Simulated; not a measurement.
# Single-point calculation, with input and output: MoSe₂ (part 1 of 3)

- system: MoSe₂ (R3m, 3 atoms in the cell)
- method: DFT PBEsol, scalar-relativistic, plane waves, PAW, spin-polarised

The structure derives from an entry of the Crystallography Open Database. It belongs to a series of runs on one base structure; here: random orbitals: harmonics, high filling. Figures and captions count atoms from 1; the log counts them from 0 in places.

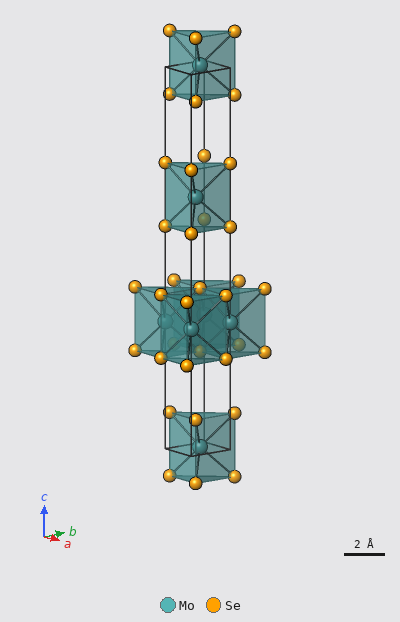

Figure 1. The structure as given in the input (polyhedral view of the cell 3 times as large as that of the calculation, set on its symmetry axes, seen slightly off an axis; polyhedra are completed across the faces of the cell).

### Key numbers

```tsv
quantity	value
outcome	converged
space group (tolerance 0.01 Å)	R3m (160)
electrons treated	46
free energy	−15748.0003 eV
Fermi energy	12.896 eV
gap on the k-point mesh	1.04 eV
net moment of the cell	0.00 μB
integrated absolute moment	0.00 μB
pressure	2.88 GPa
largest force (length of the vector)	0.812 eV/Å
hardware	2 threads of Intel Xeon (Granite Rapids), 12 GiB of memory available, shared host
wall time	43 s (CPU time 84 s)
peak memory	0.75 GiB
```

### Notes

The program warns: some starting moments were not kept; the typed occupations were not kept; the occupation matrices lower the symmetry.

### Input
```yaml
crystal:
  lattice:
    - [1.64600053, 0.95031885, 6.46399837]
    - [-1.64600053, 0.95031885, 6.46399837]
    - [0.0, -1.9006377, 6.46399837]
  atoms:
    - { symbol: Mo, position: [0.6667, 0.6667, 0.6667], spin: 2.0 }
    - { symbol: Se, position: [0.2503666667, 0.2503666667, 0.2503666667] }
    - { symbol: Se, position: [0.4167, 0.4167, 0.4167] }
basis:
  ecutwfc: 420
  ecutrho_ratio: 4
kpoints:
  mp_grid: { grid: [7, 7, 7] }
hamiltonian:
  xc: pbesol
  hubbard:
    sites:
      - { site: 0, l: d, u_eff: 0.0, starting_ns: [{ spin: up, occupation_matrix: s0up }, { spin: down, occupation_matrix: s0down }] }
    occupation_matrices:
      s0up:
        matrix:
          - [0.02, 0.0, 0.0, 0.0, 0.0]
          - [0.0, 0.97, 0.0, 0.0, 0.0]
          - [0.0, 0.0, 0.02, 0.0, 0.0]
          - [0.0, 0.0, 0.0, 0.02, 0.0]
          - [0.0, 0.0, 0.0, 0.0, 0.97]
      s0down:
        matrix:
          - [0.02, 0.0, 0.0, 0.0, 0.0]
          - [0.0, 0.02, 0.0, 0.0, 0.0]
          - [0.0, 0.0, 0.02, 0.0, 0.0]
          - [0.0, 0.0, 0.0, 0.02, 0.0]
          - [0.0, 0.0, 0.0, 0.0, 0.02]
    ns_hold: until_converged
scf:
  occupations: { method: gaussian, width: 0.05 }
  lower_state_search: "off"
  max_iter: 150
output:
  forces: true
  stress: true
  eigenvalues: true
  populations: true
  hubbard: { sites: [{ site: 0, l: d }] }
  write_density: true
  write_potential: true
  elf: true
  volumetric_format: npy
magnetization:
  spin_polarized: true
```

Launched with:
```bash
dft run input.yaml --threads 2 --pin off --max-ram 3072MiB --backend cpu --events-out ev --progress --plain --runs-dir out
```

### Output
```
Warning: crystal.symmetry: narrowed to the stabiliser of the occupation matrices — unitary ops 6 → 2; lowered by the specified shell (site 0, l: d); largest admitted image defect 4.4e-16, smallest excluded 7.1e-1 — at a splitting's scale: the group the occupation matrices' own texture admits
basis.fft_grid_basis auto: the FFT boxes are laid along the combinations [[1, -1, 0], [0, 1, 0], [0, -1, 1]] of the cell's own vectors, 3.292, 6.738 and 3.292 Å long. The dense box has 24×48×24 points. Along the cell's own vectors, as sized, it would have 48×48×48, 4.00 times as many. Of the 6 symmetry operations that the crystal satisfies within crystal.symmetry.tolerance (time reversal apart; of a slab, those that keep its plane) the dense box along the cell's own vectors carries 6, and the one as laid loses 4 of those. basis.fft_grid_basis: typed keeps the cell's own vectors: state it where this run's energies or levels are differenced outside the engine with another run's, or held beside a run that keeps those vectors. Those combinations have planes normal to reciprocal vector 3, as the cell's own vectors have. Each planar average written beside output.write_density, output.write_potential has a row for each plane of the box: 24. The volumetric files lie along those combinations, not along the cell's own vectors: a cube or XSF file states them, and fields.json those of NumPy files.
Mo: projections on atomic orbitals take those of the free atom [Ar 3d10] 4s2 4p6 4d5 5s1, of charge +0.00 (hamiltonian.pseudopotentials.projection_atoms); the dataset's partial waves leave at most 6.0e-6 of an orbital's norm unspanned inside its sphere
Se: projections on atomic orbitals take those of the free atom [Ar] 3d10 4s2 4p4, of charge +0.00 (hamiltonian.pseudopotentials.projection_atoms); the dataset's partial waves leave at most 2.3e-6 of an orbital's norm unspanned inside its sphere
Engine: dft, x86_64-unknown-linux-gnu
Pseudopotentials: kind: paw
Pseudopotential: Mo, paw, valence charge 14, recommended cutoff 420 eV (normal), Mo.paw
Pseudopotential: Se, paw, valence charge 16, recommended cutoff 420 eV (normal), Se.paw
Functional definition: PBEsol
  exchange = pbesol_x
  correlation = pbesol_c
Crystal: 3 atoms, lattice volume = 60.667 Å³
Basis set: ecut = 420 eV, 1209 PW (Γ), FFT grids on a1−a2, a2, −a2+a3, exchange–correlation on 48×96×48 points (8 copies of the dense FFT grid, shifted against one another)
Bands: 29, of which v1, the nominal top of the filled ones, is band 23 counted from 1 (22 counted from 0)
Symmetry: 2 space group operations
k-points: 100 of 343 (time reversal used)
Non-local potential: Mo, projectors of the file, l = 0: 3, l = 1: 2, l = 2: 2, l = 3: 1
Non-local potential: Se, projectors of the file, l = 0: 2, l = 1: 2, l = 2: 3, l = 3: 1
PAW form: soft (Blöchl's): semilocal exchange-correlation on the pseudo side does not see the compensation charge
PAW frozen core: Mo, regenerated for the run's functional, and the local potential with it (the file was generated under x = pbe(κ = 0.804, μ = 0.2195149727645171), c = pbe(β = 0.06672455060314922))
PAW frozen core: Se, regenerated for the run's functional, and the local potential with it (the file was generated under x = pbe(κ = 0.804, μ = 0.2195149727645171), c = pbe(β = 0.06672455060314922))
PAW one-centre angular grid: Mo, 590 points (default); XC on 64 Gauss nodes
PAW one-centre angular grid: Se, 590 points (default); XC on 64 Gauss nodes
Initial density: superposition of atomic densities (chi_scale 0.1, normalization cell)
Starting moments: Σ|m| = 2 μB on 1 of 3 sites
Initial wavefunctions: pseudopotential atomic-orbital guess
Functional: x = pbesol(κ = 0.804, μ = 0.12345679012345678), c = pbesol(β = 0.046)
```
